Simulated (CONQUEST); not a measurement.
**CdTe: 7 runs along one coordinate**

System: CdTe (F-43m, 4 atoms in the cell).
Method: Kohn-Sham DFT of a periodic cell, LDA, PseudoDojo NC LDA, no spin polarisation (CONQUEST 1.3).

The 7 runs differ only in the geometry, by an even scaling of the cell at fixed fractional positions. The structure derives from an entry of the Crystallography Open Database.

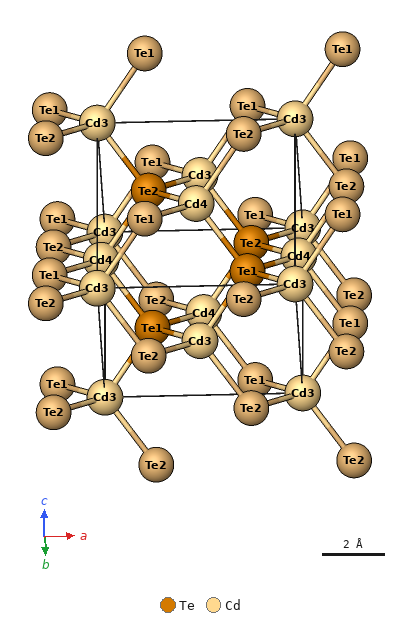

Figure 1. The structure of run 4 (ball-and-stick view of the cell 2 times as large as that of the calculation, set on its symmetry axes, seen at an oblique angle; neighbours outside the cell are drawn fainter; atoms are numbered from 1 in the order of the input).

## Input of run 4
```
IO.Title CdTe
IO.Coordinates coords.dat
IO.FractionalAtomicCoords T
IO.Iprint 2
IO.Iprint_init 1
General.NumberOfSpecies 2
General.PseudopotentialType hamann
AtomMove.TypeOfRun static
AtomMove.FullStress T
Grid.PointsAlongX 48
Grid.PointsAlongY 48
Grid.PointsAlongZ 60
DM.SolutionMethod diagon
Diag.MPMesh T
Diag.GammaCentred T
Diag.MPMeshX 6
Diag.MPMeshY 6
Diag.MPMeshZ 4
Diag.kT 0.00183747
minE.SCTolerance 1e-6
SC.MaxIters 100
IO.AtomChargeOutput T
%block ChemicalSpeciesLabel
1 127.600 Te
2 112.410 Cd
%endblock
```

Command:
```bash
Conquest
```

Lattice vectors (Å) and fractional positions of run 4:
```
   4.532554    0.000000    0.000000
   0.000000    4.532554    0.000000
   0.000000    0.000000    6.410000
Te  0.000000  0.500000  0.250000
Te  0.500000  0.000000  0.750000
Cd  0.000000  0.000000  0.000000
Cd  0.500000  0.500000  0.500000
```

Run 3 has the same physical settings and fractional positions; its lattice vectors (Å) are:
```
   4.502134    0.000000    0.000000
   0.000000    4.502134    0.000000
   0.000000    0.000000    6.366979
```

## Results, with one run withheld

```tsv
run	volume per atom (Å³)	free energy per atom, from the lowest run given (meV)	pressure (GPa)	gap on the mesh (eV)
1	30.947	29.58	4.20	1.04
2	31.605	15.06	2.85	0.97
3	32.263	?	?	?
4	32.922	1.00	0.68	0.82
5	33.580	0.00	−0.21	0.75
6	34.239	2.87	−1.14	0.68
7	34.897	8.82	−1.77	0.62
```

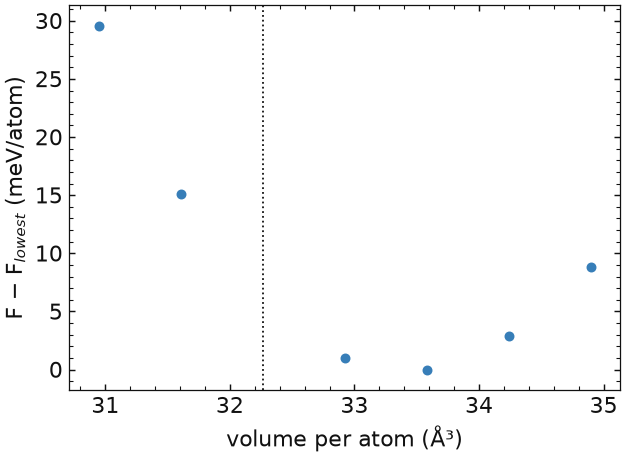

Figure 2. Free energy per atom of the runs given; the dotted line marks run 3.

Estimate the energy of run 3 from the others.

A cubic polynomial in V^(−2/3) (the Birch–Murnaghan form), fitted to the 6 runs given, misses them by at most 0.10 meV per atom. With x = V^(−2/3) − 0.09723 Å⁻², it reads F = 0.66073 + 1833.9 x + 1.1646e+06 x² + 5.5236e+06 x³ (meV per atom). At run 3 it gives 5.75 meV per atom, and the run itself gives 5.89. The slope of the fit gives a pressure −dF/dV of 1.71 GPa there, and the run prints 1.66 GPa. The fit has its minimum at 33.391 Å³ per atom, where V d²F/dV² gives 45.7 GPa: the bulk modulus at this level, since symmetry fixes the shape and the positions. The gap on the mesh goes, without turning, from 1.04 eV in run 1 to 0.62 eV in run 7; run 3 has 0.89 eV. These are gaps of this functional on this mesh, which can miss the band edges; they aren't the measured gap.

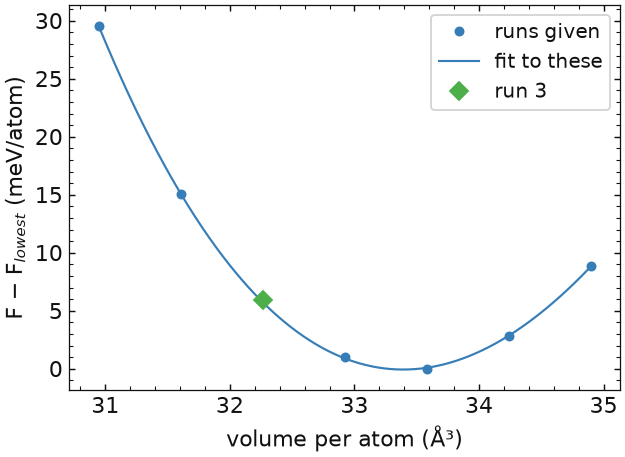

Figure 3. The fit and the withheld run.

## Some lines of the output (run 3)
```
[...]
          DFT Total Energy                 :      -559.821338357568948 Ha
          Free Energy (E-TS)               :      -559.844329076331974 Ha
          DFT Total Energy                 :      -559.842606214839179 Ha
          Free Energy (E-TS)               :      -559.843402118105928 Ha
          DFT Total Energy                 :      -559.843219518363640 Ha
          Free Energy (E-TS)               :      -559.843244180353054 Ha
          DFT Total Energy                 :      -559.843241998687290 Ha
          Free Energy (E-TS)               :      -559.843242687173188 Ha
          DFT Total Energy                 :      -559.843242434599119 Ha
          Free Energy (E-TS)               :      -559.843242573276711 Ha
          DFT Total Energy                 :      -559.843242452962272 Ha
      | Free Energy as E-TS      =      -559.843242573276711 Ha
      |* DFT total energy        =      -559.843242452962272 Ha
    force: Average pressure:      1.66334595 GPa
```

Notes: With a small basis of atomic orbitals these values can differ much from converged plane-wave results.

Cost: 6 timed runs behind this (LDA equation of state) took 32 to 34 s of wall time each (median 32 s), on one thread of Intel Xeon Platinum 8488C (Sapphire Rapids). The hosts were shared, so the times are rough.
